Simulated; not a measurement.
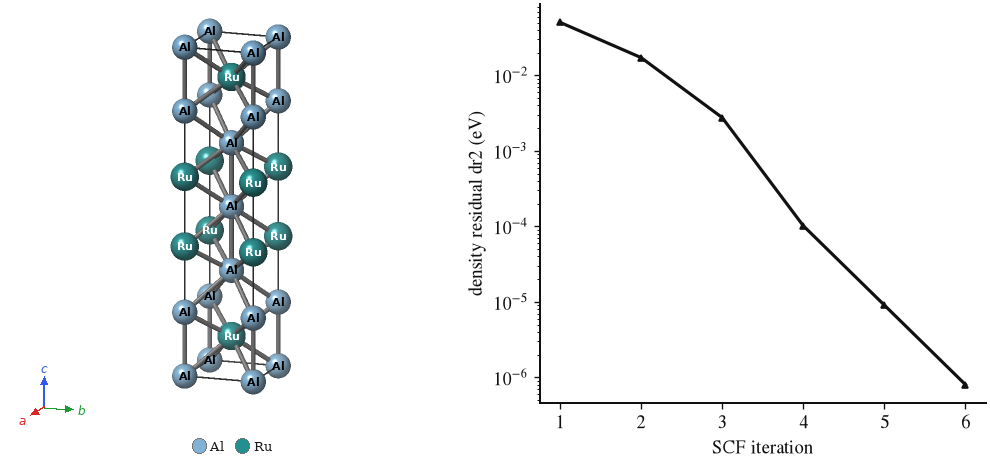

Beside the plot: the structure in its conventional cell.

Convergence history. SCF iterations of a calculation: density residual dr2. Al3Ru2 (I4/mmm, 5 atoms in the cell); DFT r2SCAN, scalar-relativistic, plane waves, PAW; cutoff 500 eV, 24×24×24 k-mesh, Gaussian smearing of 0.15 eV. The starting density is a sum of atomic densities corrected by a trained network.

It was still iterating, at step 6, when the time limit ended it. The residual is still falling at the last step (down to 8 × 10⁻⁷). The residual starts near 0.05 and ends near 8 × 10⁻⁷ eV.

The r2SCAN single point behind this was stopped at its time limit after 2.7 min of wall time on one thread of Intel Xeon Platinum 8259CL (Skylake/Cascade Lake). Shared host; development build.
